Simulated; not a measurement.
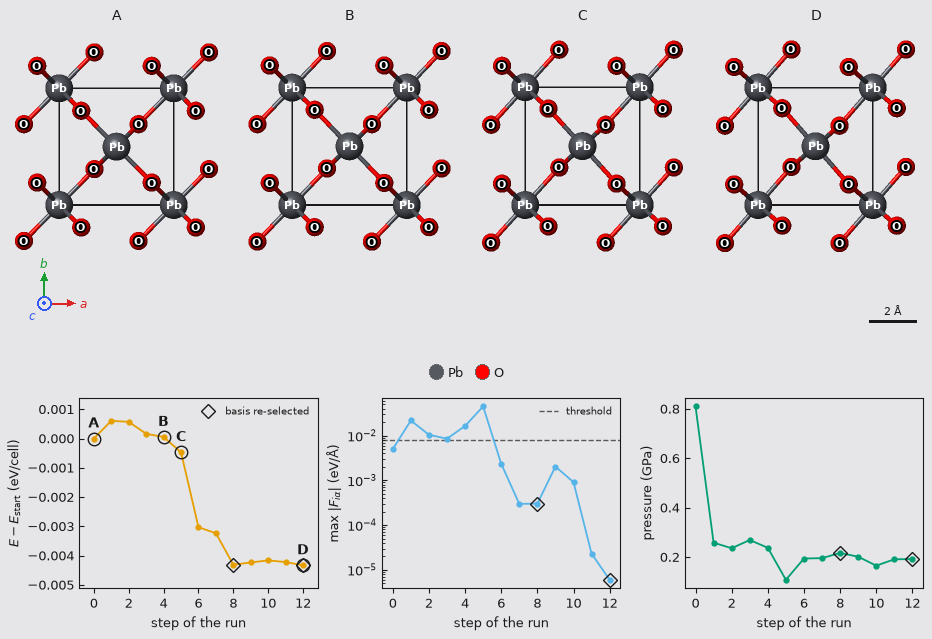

Frames of a relaxation of crystalline PbO2 (set up in Pnnm), marked on the history of the run. Style: ball-and-stick. Shown: the cell of the calculation, along the c axis.

Case: uniaxial strain along a of -1.5 %; b, c and atoms relaxed.

All numbers below come from an electronic-structure code, DFT PBEsol, scalar-relativistic, plane waves, PAW.

The input:
```yaml
crystal:
  lattice:
    - [4.9223017899, 0.0, 0.0]
    - [0.0, 5.016000428, 0.0]
    - [0.0, 0.0, 3.4243502763]
  atoms:
    - { symbol: Pb, position: [0.0, 0.0, 0.0] }
    - { symbol: Pb, position: [0.5, 0.5, 0.5] }
    - { symbol: O, position: [0.3076225152, 0.3076225152, 0.0] }
    - { symbol: O, position: [0.1923774848, 0.8076225152, 0.5] }
    - { symbol: O, position: [0.6923774848, 0.6923774848, 0.0] }
    - { symbol: O, position: [0.8076225152, 0.1923774848, 0.5] }
basis:
  ecutwfc: 420
kpoints:
  mp_grid: { grid: [8, 8, 10] }
hamiltonian:
  xc: pbesol
scf:
  occupations: { method: gaussian, width: 0.1 }
output:
  forces: true
  stress: true
  eigenvalues: true
relax:
  adjacent_minimum: "off"
  f_tol: 0.008
  max_steps: 40
  cell: { stress_tol: 0.015, fix: [a, angles] }
```

Launched with:
```bash
dft run input.yaml --threads 1 --pin off --max-ram 2560MiB --backend cpu --events-out ev --progress --plain --runs-dir out
```

Question: What happens along the run?

Answer: The largest moves relative to the cell, 0.12 Å, are those of O3, O4, O5 and O6. O6 goes along [−1 −1 0]. Pb stays in place. Cell: a unchanged at 4.922 Å, b 5.016 → 5.047 Å (+0.6 %), c 3.424 → 3.413 Å (−0.3 %). Volume +0.3 %. Near-neighbour distances that change, for instance: Pb1–O3 2.162 → 2.173 Å. The space group stays Pnnm (No. 58). Over 10 accepted moves (12 points after the start) the energy falls by 4.3 meV per cell of the calculation. The largest force component goes from 0.005 to under 0.0001 eV/Å. Pressure: 0.81 GPa at the start and 0.19 GPa at the end. At 2 points the geometry stayed and the basis and grid were re-selected for the new cell (energy shift of 1.1 meV per cell of the calculation at most each time). The run took 5.4 min on 1 thread of Arm Neoverse V1, on a shared host, peak memory 0.56 GiB. Energy changes below include the shifts from bases selected anew. From step 0 to 4: O atoms move most (0.03 Å), volume +0.5 %, energy +0.1 meV per cell of the calculation. From step 4 to 5: O atoms move most (0.05 Å), volume +0.1 %, energy −0.5 meV per cell of the calculation. From step 5 to 12: O atoms move most (0.05 Å), volume −0.3 %, energy −3.9 meV per cell of the calculation.

| step | E − E(0), meV/atom | largest force component, eV/Å | pressure, GPa | volume, Å³/atom | note |
| --- | --- | --- | --- | --- | --- |
| 0 | 0.00 | 0.0050 | 0.81 | 14.091 |  |
| 1 | 0.10 | 0.0218 | 0.26 | 14.147 |  |
| 2 | 0.10 | 0.0105 | 0.24 | 14.151 |  |
| 3 | 0.03 | 0.0086 | 0.27 | 14.147 |  |
| 4 | 0.01 | 0.0165 | 0.24 | 14.155 |  |
| 5 | -0.08 | 0.0451 | 0.11 | 14.170 |  |
| 6 | -0.50 | 0.0024 | 0.19 | 14.131 |  |
| 7 | -0.54 | 0.0003 | 0.20 | 14.125 |  |
| 8 | -0.72 | 0.0003 | 0.22 | 14.125 | same geometry, new basis |
| 9 | -0.71 | 0.0020 | 0.20 | 14.128 |  |
| 10 | -0.69 | 0.0009 | 0.17 | 14.131 |  |
| 11 | -0.70 | 0.0000 | 0.19 | 14.129 |  |
| 12 | -0.72 | 0.0000 | 0.19 | 14.129 | same geometry, new basis |
